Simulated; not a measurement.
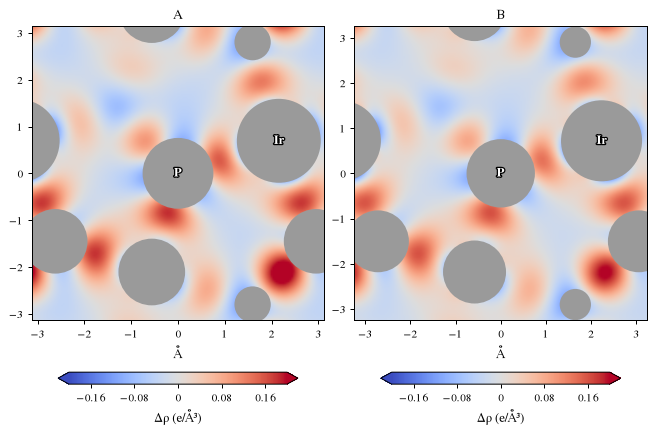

P$_{2}$Ir: deformation density on the (001) plane of the conventional cell at two volumes, with the same fractional coordinates and one colour scale. Grey discs cover the cores. Panel A has 90 % of the volume of panel B.

Space group P2_1/c. The cell comes from a database of computed structures, not from a measurement.

The calculation used DFT PBE, scalar-relativistic, plane waves, PAW.

> How do bonds, bonding charge and pressure respond to this change of volume?

From B to A, Ir–P goes from 2.33 to 2.25 Å, and Δρ at its midpoint from +0.13 to +0.14 e/Å³.
The pressure is 3 GPa in B and 31 GPa in A.
Bader charges in B: P +0.06 and Ir −0.11 e; in A: P +0.10 and Ir −0.21 e.
The rearranged charge is 0.27 e an atom in B and 0.27 e in A.
The scaled cell isn't relaxed: forces reach 0.7 eV/Å.

Run times: 89 s (base cell) and 96 s (scaled cell), on 4 threads of Arm Neoverse N1 (shared host).
